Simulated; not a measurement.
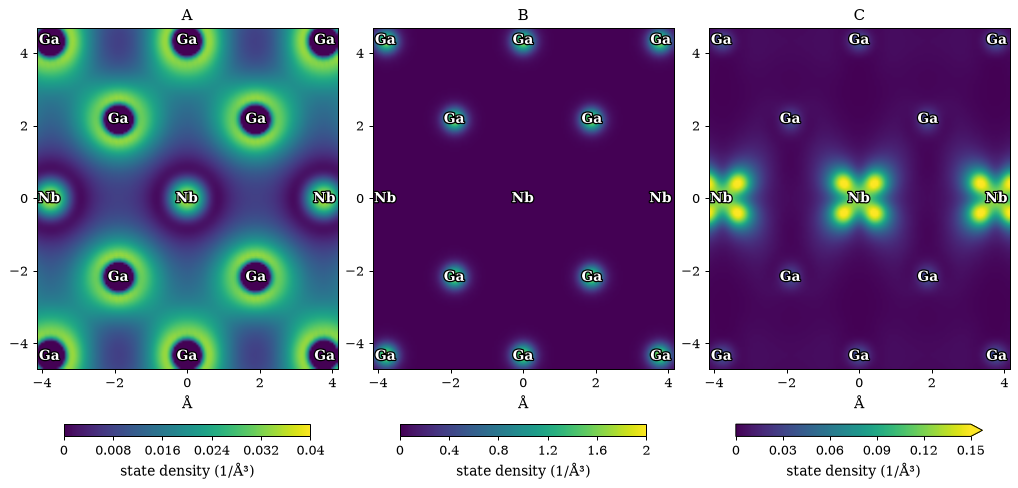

NbGa3: densities of the states in three energy windows, on the (010) plane of the conventional cell.

Space group I4/mmm; the calculation finds a residual pressure of about 4 GPa at this fixed cell.

The calculation used DFT PBE, scalar-relativistic, plane waves, PAW.

In a PAW calculation such maps are meaningful between the atoms, not at the nuclei.

**Match the panels to the energy ranges (zero at the Fermi level): −15.5 to −14.7 eV, −11.9 to −7.9 eV and −0.25 to +0.25 eV.**

Panel A: −11.9 to −7.9 eV, the lower third of the occupied valence band, mainly Ga 4s (45 %) and Ga 4p (35 %).
Panel B: −15.5 to −14.7 eV, a separate group of bands (semicore or deep states), mainly Ga 3d (over 95 %).
Panel C: −0.25 to +0.25 eV, the states at the Fermi level, mainly Nb 4d (80 %) and Ga 4p (15 %).
The characters are Löwdin shares on a minimal set of atomic orbitals. At the bottom of an sp band the diffuse p orbitals of such a set take a share of s-like charge between the atoms, so the p share there is overstated.

Run time: 7.1 s on 1 thread of AMD EPYC 9R45 96-Core Processor (Zen 5), on a shared host, peak memory 0.56 GiB.
